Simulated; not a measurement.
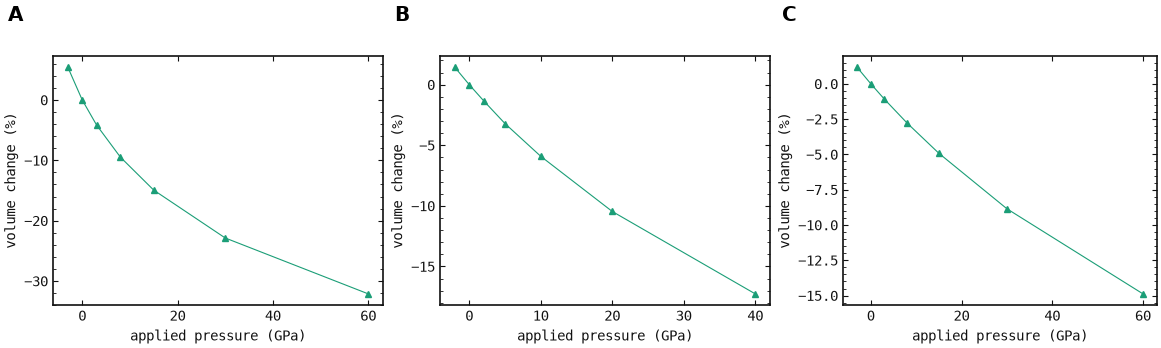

Each panel shows the volume change against applied pressure for one of these solids: Be₅Au, F-43m (No. 216), 9.3 Å³/atom; TiOs, Pm-3m (No. 221), 14.4 Å³/atom; YSn₃, Pm-3m (No. 221), 25.1 Å³/atom.

How it was computed, with an electronic-structure code: volume, enthalpy and cell of a crystal along a series of hydrostatic pressures at zero temperature, keeping its symmetry; changes are against the given cell; the k mesh follows the cell and the gap; plane waves with PAW datasets, Γ-centred k mesh; energies extrapolated to zero smearing. Level: PBEsol, no spin polarisation.

Q: Which panel belongs to which solid?

A: A is YSn₃ (volume change from −32.13 % to 5.39 %); B is Be₅Au (volume change from −17.26 % to 1.42 %); C is TiOs (volume change from −14.88 % to 1.16 %).

For YSn₃, limits of the calculation: far from the equilibrium volume.

Timing: 21 timed runs behind this (inputs of 2 to 6 atoms) took 11 to 45 s of wall time each (median 21 s), on one thread of various Arm Neoverse and Intel Xeon processors. The hosts were shared, and the program was a development build.
